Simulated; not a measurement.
System: CsHgCl$_{3}$.

```cif
data_structure
_symmetry_space_group_name_H-M 'P 1'
_symmetry_Int_Tables_number 1
_cell_length_a 7.6310
_cell_length_b 7.6310
_cell_length_c 7.6310
_cell_angle_alpha 60.000
_cell_angle_beta 60.000
_cell_angle_gamma 60.000
_cell_volume 314.22
loop_
_atom_site_label
_atom_site_type_symbol
_atom_site_fract_x
_atom_site_fract_y
_atom_site_fract_z
_atom_site_occupancy
Cs1 Cs 0.00000 0.00000 0.00000 1
Cs2 Cs 0.50000 0.50000 0.50000 1
Hg1 Hg 0.75000 0.75000 0.75000 1
Hg2 Hg 0.25000 0.25000 0.25000 1
Cl1 Cl 0.50000 0.00000 0.50000 1
Cl2 Cl 0.00000 0.50000 0.00000 1
Cl3 Cl 0.00000 0.00000 0.50000 1
Cl4 Cl 0.50000 0.50000 0.00000 1
Cl5 Cl 0.50000 0.00000 0.00000 1
Cl6 Cl 0.00000 0.50000 0.50000 1
```

Space group Pm-3m.

Theory: DFT PBE, scalar-relativistic, plane waves, PAW.

> What can the converged valence pseudo-density and electron localisation function tell about the bonding?

Hg–Cl (2.70 Å): the density is about 0.31 e/Å³ at the midpoint; the ELF peaks at about 0.80 in the valence shell of Cl, 0.7 Å from its nucleus, and drops to about 0.15 between the two atoms.
Cs–Cl (3.82 Å): ρ is about 0.04 e/Å³ halfway; the ELF is about 0 at the midpoint (no shared electron pair shows on this line).

> Metal or insulator at this level of theory?

It has no gap at the Fermi level in this calculation.

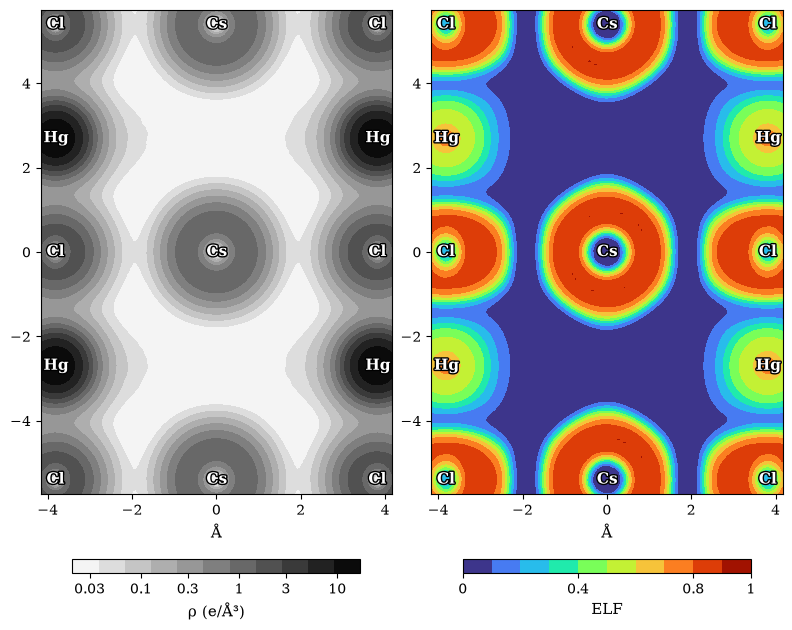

Computed valence pseudo-density and electron localisation function on the (101̄) plane of the calculation cell, in this order. 

The density is the valence pseudo-density of a PAW calculation; it isn't the true density close to the nuclei.

Timing: the PBE cell relaxation behind this (10 atoms in its input) took 42 s (wall time) on 2 threads of Arm Neoverse N1, with a peak memory of 0.74 GiB. The command was `dft run input.yaml --threads 2 --pin off --max-ram 5120MiB --backend cpu --events-out ev --progress --plain --runs-dir out`. The host was shared with other jobs. The program was a development build.
